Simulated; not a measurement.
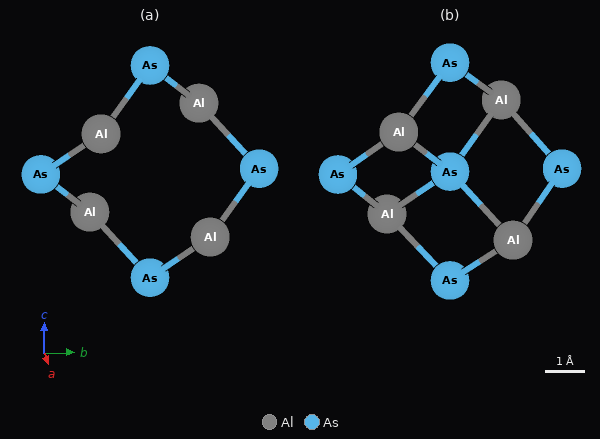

Left: perfect AlAs. Right: the same region with one point defect, after relaxing the atoms in a supercell of 32 sites. The picture is a ball-and-stick view of the atoms within 4.6 Å of one point, in a slice 4.2 Å thick across the line of sight, seen from a free direction.

Level of theory: DFT PBE, scalar-relativistic, plane waves, PAW. (plane-wave cutoff 420 eV; k-point mesh 2 × 2 × 2; occupations gaussian; smearing width 0.01 eV; mesh shifted by (0.5, 0.5, 0.5); no spin polarisation) The cell is small and the k-mesh coarse, so the numbers are rough. A uniform background neutralises the charged cell. The axes drawn are those of the host's conventional cell.

Q: What kind of defect was made?

A: An extra arsenic atom is put between the host's atoms (an interstitial).

The charge state of the cell is +1.

Q: What does the relaxation do around it?

A: The As atom starts at a place that has, in the undisturbed host, about 4 Al at 2.48 Å, 6 As at 2.86 Å around it and ends with 4 Al at 2.60 Å, 6 As at 2.94 Å. Of the host's atoms, an aluminium atom moves furthest from its site, by 0.12 Å.

Wall-clock times, where recorded: PBE single point (32 atoms), 13 s on 4 threads of Arm Neoverse V1; PBE relaxation (33 atoms), 23 s on 4 threads of AMD EPYC 9R14 (Zen 4). This isn't a like-for-like benchmark. The machines were shared, so the times are rough. The program was a development build.
